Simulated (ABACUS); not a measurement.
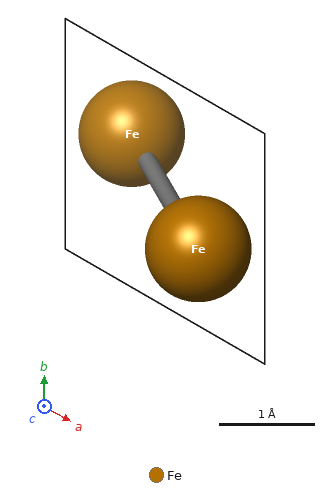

Fig. 1: The input geometry (ball-and-stick view of the cell of the calculation, along the c axis). Near neighbours in the crystal (not all of them lie inside the picture): Fe has 12 Fe at 2.38 to 2.43 Å.

Electronic-structure run, with input and output: Fe (part 1 of 2)

- system: Fe (P6₃/mmc, 2 atoms in the cell)
- method: Kohn-Sham DFT of a periodic cell, r2SCAN, SG15 ONCV 1.2 PBE, spin-polarised (ABACUS 3.10.1)

The structure derives from a Materials Project entry. It belongs to a series of runs on one base structure; here: bands on the converged density.

## The input
```
INPUT_PARAMETERS
suffix              Fe
calculation         nscf
basis_type          lcao
pseudo_dir          ./
orbital_dir         ./
symmetry            -1
dft_functional      MGGA_X_R2SCAN+MGGA_C_R2SCAN
ecutwfc             100.0
pseudo_rcut         10
nspin               2
nbands              29
ks_solver           genelpa
smearing_method     fd
smearing_sigma      0.00367493
scf_thr             1e-07
scf_nmax            100
mixing_type         broyden
mixing_beta         0.4
mixing_tau          1
init_chg            file
out_band            1
```

## File STRU
```
ATOMIC_SPECIES
Fe 55.8450 Fe_ONCV_PBE-1.2.upf

NUMERICAL_ORBITAL
Fe_confined-atom_7au_3s2p2d1f.orb

LATTICE_CONSTANT
1.8897261246

LATTICE_VECTORS
2.4341575900 0.0000000000 0.0000000000
-1.2170787950 2.1080423098 0.0000000000
0.0000000000 0.0000000000 3.8419344700

ATOMIC_POSITIONS
Direct

Fe
0.0
2
0.6666666667 0.3333333333 0.7500000000 1 1 1 mag 3
0.3333333333 0.6666666667 0.2500000000 1 1 1 mag 3
```

## File KPT
```
K_POINTS
12
Line
0.00000000 0.00000000 0.00000000 10 // G
0.50000000 0.00000000 0.00000000 10 // M
0.33333333 0.33333333 0.00000000 10 // K
0.00000000 0.00000000 0.00000000 10 // G
0.00000000 0.00000000 0.50000000 10 // A
0.50000000 0.00000000 0.50000000 10 // L
0.33333333 0.33333333 0.50000000 10 // H
0.00000000 0.00000000 0.50000000 1 // A
0.50000000 0.00000000 0.50000000 10 // L
0.50000000 0.00000000 0.00000000 1 // M
0.33333333 0.33333333 0.00000000 10 // K
0.33333333 0.33333333 0.50000000 1 // H
```

Hardware: 4 threads of Intel Xeon (Sapphire Rapids), 16 GiB of memory available, shared host.

Launched with:
```bash
OMP_NUM_THREADS=1 mpirun -np 4 abacus > log
```

## The program's output
```
ABACUS v3.10.1

               Atomic-orbital Based Ab-initio Computation at UStc

 ------------------------------------------------------------------------------------

 READING GENERAL INFORMATION
                           global_out_dir = OUT.Fe/
                           global_in_card = INPUT
                               pseudo_dir = ./
                              orbital_dir = ./
                                    DSIZE = 4
                                    GSIZE = 1

 READING UNITCELL INFORMATION
                                    ntype = 1
                  lattice constant (Bohr) = 1.88973
              lattice constant (Angstrom) = 1

 READING ATOM TYPE 1
                               atom label = Fe
                      L=0, number of zeta = 3
                      L=1, number of zeta = 2
                      L=2, number of zeta = 2
                      L=3, number of zeta = 1
             number of atom for this type = 2
               magnetization of element 1 = 3

                        TOTAL ATOM NUMBER = 2
DIRECT COORDINATES
    atom                   x                   y                   z     mag                  vx                  vy                  vz
taud_Fe1            0.6666666667        0.3333333333        0.7500000000  3.0000        0.0000000000        0.0000000000        0.0000000000
taud_Fe2            0.3333333333        0.6666666667        0.2500000000  3.0000        0.0000000000        0.0000000000        0.0000000000

                          Volume (Bohr^3) = 133.038
                             Volume (A^3) = 19.7141

 Lattice vectors: (Cartesian coordinate: in unit of a_0)
             +2.43416                  +0                  +0
             -1.21708            +2.10804                  +0
                   +0                  +0            +3.84193
 Reciprocal vectors: (Cartesian coordinate: in unit of 2 pi/a_0)
             +0.41082           +0.237187                  -0
                   -0           +0.474374                  -0
                   +0                  -0           +0.260286
 The esolver type has been set to : ksdft_lcao

                PAO radial cut off (Bohr) = 10

 Read in pseudopotential file is Fe_ONCV_PBE-1.2.upf
                     pseudopotential type = NC
          exchange-correlation functional = PBE
                 nonlocal core correction = 0
                        valence electrons = 16
                                     lmax = 2
                           number of zeta = 0
                     number of projectors = 6
                           L of projector = 0
                           L of projector = 0
                           L of projector = 1
                           L of projector = 1
                           L of projector = 2
                           L of projector = 2
 XC functional updated to : MGGA_X_R2SCAN+MGGA_C_R2SCAN
          exchange-correlation functional = MGGA_X_R2SCAN+MGGA_C_R2SCAN
     initial pseudo atomic orbital number = 0
 The readin total magnetization is 6

 SETUP THE ELECTRONS NUMBER
            electron number of element Fe = 16
      total electron number of element Fe = 32
            AUTOSET number of electrons:  = 32
                           occupied bands = 16
                                   NLOCAL = 52
                                   NBANDS = 29
                                   NBANDS = 29
                                   NLOCAL = 52

%%%%%%%%%%%%%%%%%%%%%%%%%%%%%%%%%%%%%%%%%%%%%%%%%%%%%%%%%%%%%%%%%%%%%%%%%%%%%%%%%%%%%%%%%%%%%%%%%%%%%%%%%%
 Warning: the number of valence electrons in pseudopotential > 8 for Fe: [Ar] 3d6 4s2
 Pseudopotentials with additional electrons can yield (more) accurate outcomes, but may be less efficient.
 If you're confident that your chosen pseudopotential is appropriate, you can safely ignore this warning.
%%%%%%%%%%%%%%%%%%%%%%%%%%%%%%%%%%%%%%%%%%%%%%%%%%%%%%%%%%%%%%%%%%%%%%%%%%%%%%%%%%%%%%%%%%%%%%%%%%%%%%%%%%

 SETUP THE PLANE WAVE BASIS
 energy cutoff for charge/potential (unit:Ry) = 400
            fft grid for charge/potential = [ 30, 30, 48 ]
                        fft grid division = [ 5, 5, 4 ]
        big fft grid for charge/potential = [ 6, 6, 12 ]
                                     nbxx = 108
                                     nrxx = 10800

 SETUP PLANE WAVES FOR CHARGE/POTENTIAL
                    number of plane waves = 18053
                         number of sticks = 583

 PARALLEL PW FOR CHARGE/POTENTIAL
     PROC   COLUMNS(POT)             PW
        1            146           4516
        2            146           4516
        3            146           4512
        4            145           4509
 --------------- sum -------------------
        4            583          18053
                            number of |g| = 857
                                  max |g| = 36.1713
                                  min |g| = 0.22503

----------- Double Check Mixing Parameters Begin ------------
mixing_type: broyden
mixing_beta: 0.4
mixing_gg0: 1
mixing_gg0_min: 0.1
mixing_beta_mag: 1.6
mixing_gg0_mag: 0
mixing_ndim: 8
----------- Double Check Mixing Parameters End ------------

 SETUP K-POINTS
                                    nspin = 2
                                   nkstot = 93
K-POINTS DIRECT COORDINATES
 KPOINTS    DIRECT_X    DIRECT_Y    DIRECT_Z  WEIGHT
       1  0.00000000  0.00000000  0.00000000  1.0000
       2  0.05000000  0.00000000  0.00000000  1.0000
       3  0.10000000  0.00000000  0.00000000  1.0000
       4  0.15000000  0.00000000  0.00000000  1.0000
       5  0.20000000  0.00000000  0.00000000  1.0000
       6  0.25000000  0.00000000  0.00000000  1.0000
       7  0.30000000  0.00000000  0.00000000  1.0000
       8  0.35000000  0.00000000  0.00000000  1.0000
       9  0.40000000  0.00000000  0.00000000  1.0000
      10  0.45000000  0.00000000  0.00000000  1.0000
      11  0.50000000  0.00000000  0.00000000  1.0000
      12  0.48333333  0.03333333  0.00000000  1.0000
      13  0.46666667  0.06666667  0.00000000  1.0000
      14  0.45000000  0.10000000  0.00000000  1.0000
      15  0.43333333  0.13333333  0.00000000  1.0000
      16  0.41666666  0.16666666  0.00000000  1.0000
      17  0.40000000  0.20000000  0.00000000  1.0000
      18  0.38333333  0.23333333  0.00000000  1.0000
      19  0.36666666  0.26666666  0.00000000  1.0000
      20  0.35000000  0.30000000  0.00000000  1.0000
      21  0.33333333  0.33333333  0.00000000  1.0000
      22  0.30000000  0.30000000  0.00000000  1.0000
      23  0.26666666  0.26666666  0.00000000  1.0000
      24  0.23333333  0.23333333  0.00000000  1.0000
      25  0.20000000  0.20000000  0.00000000  1.0000
      26  0.16666666  0.16666666  0.00000000  1.0000
      27  0.13333333  0.13333333  0.00000000  1.0000
      28  0.10000000  0.10000000  0.00000000  1.0000
      29  0.06666667  0.06666667  0.00000000  1.0000
      30  0.03333333  0.03333333  0.00000000  1.0000
[... 63 further k points ...]

           k-point number in this process = 93
       minimum distributed K point number = 93
                             nks(nspin=2) = 186
                          nkstot(nspin=2) = 186

[... K-POINTS CARTESIAN COORDINATES: 186 rows ...]

[... K-POINTS DIRECT COORDINATES: 186 rows ...]

 SETUP PLANE WAVES FOR WAVE FUNCTIONS
     energy cutoff for wavefunc (unit:Ry) = 100
              fft grid for wave functions = [ 30, 30, 48 ]
                    number of plane waves = 2941
                         number of sticks = 169

 PARALLEL PW FOR WAVE FUNCTIONS
     PROC   COLUMNS(POT)             PW
        1             42            736
        2             42            736
        3             42            736
        4             43            733
 --------------- sum -------------------
        4            169           2941

 SET NONLOCAL PSEUDOPOTENTIAL PROJECTORS
 max number of nonlocal projetors among all species is 6

 -------------------------------------------
 NONSELF-CONSISTENT
 -------------------------------------------

 SETUP SEARCHING RADIUS FOR PROGRAM TO SEARCH ADJACENT ATOMS
                  longest orb rcut (Bohr) = 7
   longest nonlocal projector rcut (Bohr) = 2.16
                     search radius (Bohr) = 18.3
              searching radius is (Bohr)) = 18.3
         searching radius unit is (Bohr)) = 1.89
                         PeriodicBoundary = 1
                        Radius(unit:lat0) = 9.7
                                   glayer = [ 6, 6, 4 ]
                             glayer_minus = [ 5, 5, 3 ]

Find the coordinate range of the input atom(unit:lat0).
                                  min_tau = [ -18.3, -9.84, -10.6 ]
                                  max_tau = [ 19.5, 11.9, 14.4 ]
                                BoxNumber = [ 11, 11, 7 ]

 SETUP EXTENDED REAL SPACE GRID FOR GRID INTEGRATION
                          real space grid = [ 30, 30, 48 ]
                 big cell numbers in grid = [ 6, 6, 12 ]
             meshcell numbers in big cell = [ 5, 5, 4 ]
                        extended fft grid = [ 11, 11, 12 ]
                dimension of extened grid = [ 29, 29, 37 ]
                            UnitCellTotal = 100
              Atom number in sub-FFT-grid = 2
    Local orbitals number in sub-FFT-grid = 52
                                ParaV.nnr = 99034
                                 init_chg = file
 try to read charge from file
 Read in the charge density: OUT.Fe//Fe-CHARGE-DENSITY.restart
 try to read kinetic energy density from file
 Read in the kinetic energy density: OUT.Fe//Fe-TAU-DENSITY.restart

 LCAO ALGORITHM --------------- ION=   1  ELEC=   1--------------------------------
[... levels at 186 k points of this process ...]

          total magnetism (Bohr mag/cell) = 5.25062
       absolute magnetism (Bohr mag/cell) = 5.60216
                        nelec for spin up = 18.6253
                      nelec for spin down = 13.3747

 Density error is 0.00000000000
```

Hardware: the ABACUS run behind this (2 atoms in its input, one SCF iteration), on 4 MPI ranks of Intel Xeon Platinum 8488C (Sapphire Rapids).
